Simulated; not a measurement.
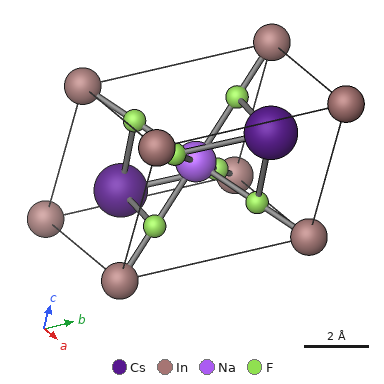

We look at a ball-and-stick model of the crystal slightly off an axis. The parallelepiped is the simulation cell.

```
CELL_PARAMETERS angstrom
0.00000 4.44824 4.44824
4.44824 0.00000 4.44824
4.44824 4.44824 0.00000
ATOMIC_POSITIONS crystal
Cs 0.25000 0.25000 0.25000
Cs 0.75000 0.75000 0.75000
In 0.00000 0.00000 0.00000
Na 0.50000 0.50000 0.50000
F 0.77100 0.22900 0.22900
F 0.22900 0.77100 0.22900
F 0.22900 0.77100 0.77100
F 0.77100 0.22900 0.77100
F 0.22900 0.22900 0.77100
F 0.77100 0.77100 0.22900
```

Electronic-structure method: unnamed code, DFT, PAW plane waves, PBE. Parameters: 420 eV cutoff, a 5×5×5 sampling of the Brillouin zone, Fermi-Dirac smearing of 0.037 eV, no spin polarisation.

> List the Bader charges.

Cs +0.90 e; Na +0.91 e; In +2.10 e; F -0.80 e.

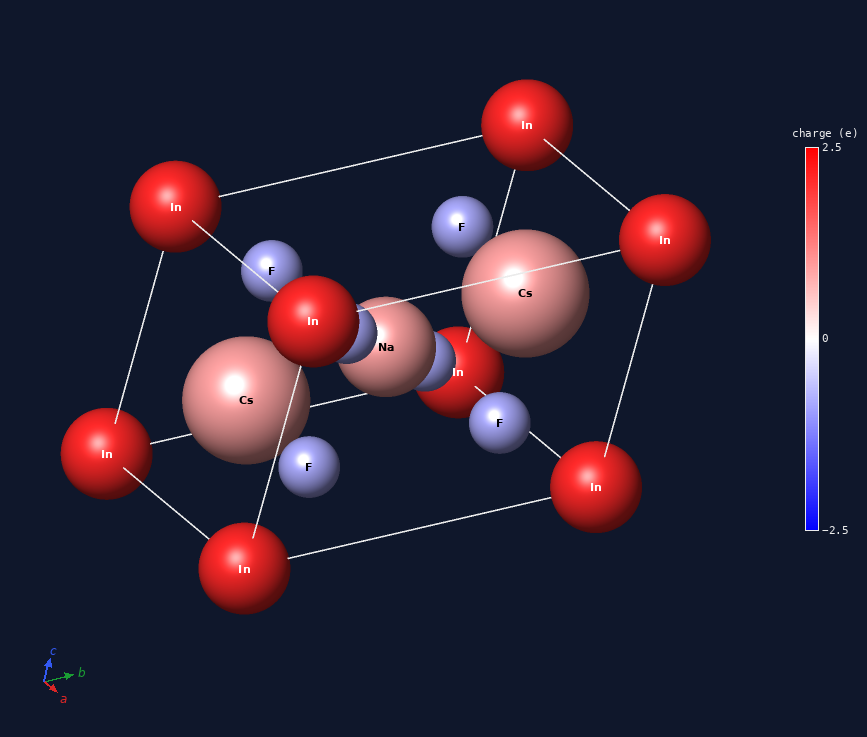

The atoms coloured by those charges.

The structure is a structure as deposited in the Crystallography Open Database, scaled to 99.7 % of the listed volume; no relaxation was done. An electronic-structure calculation with the program was run on it.

At this level of theory the cell isn't at rest (compressed, at 6 GPa and forces up to 1.3 eV/Å), so its distances can differ from those at equilibrium, the more so the softer the solid.

The run behind this (10 atoms in its input) needed 63 s (wall time) on one thread (processor not recorded). The program was a development build.
